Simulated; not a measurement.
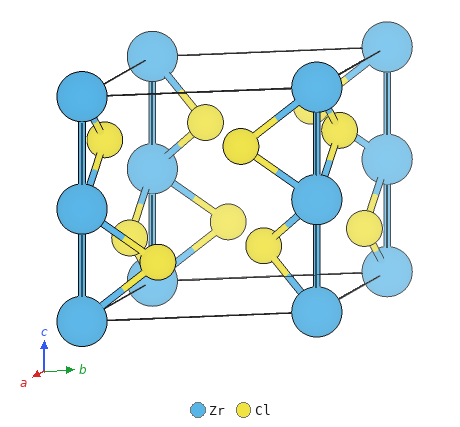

Ball-and-stick drawing of the structure, looking slightly off an axis. The lines enclose the conventional unit cell; boundary atoms appear with their images.

The box has a = 6.354 Å, b = 6.354 Å, c = 6.017 Å, α = 90.00°, β = 90.00°, γ = 120.00°.

Bond cut-offs: Cl–Zr up to 3.21 Å, Zr–Zr up to 3.22 Å (cut-off distances).

> Read off the composition.

ZrCl$_{3}$. The cell holds 2 Zr, 6 Cl, counting shared atoms by their share.

> Identify the space group.

P6_3/mcm (No. 193), with Zr on 2b and Cl on 6g.

> Does the bonding give isolated units, chains, sheets or a framework?

The bonds build ZrCl3 chains along [001].

Its origin is a structure listed in the Materials Project. The final geometry of a relaxation with DFT PBE+D3(BJ), scalar-relativistic, plane waves, PAW is shown.

Run time: the PBE+D3(BJ) cell relaxation behind this (8 atoms in its input) took 35 s of wall time on 2 threads of Arm Neoverse V2, with a peak memory of 0.61 GiB. The host was shared, and the program was a development build.
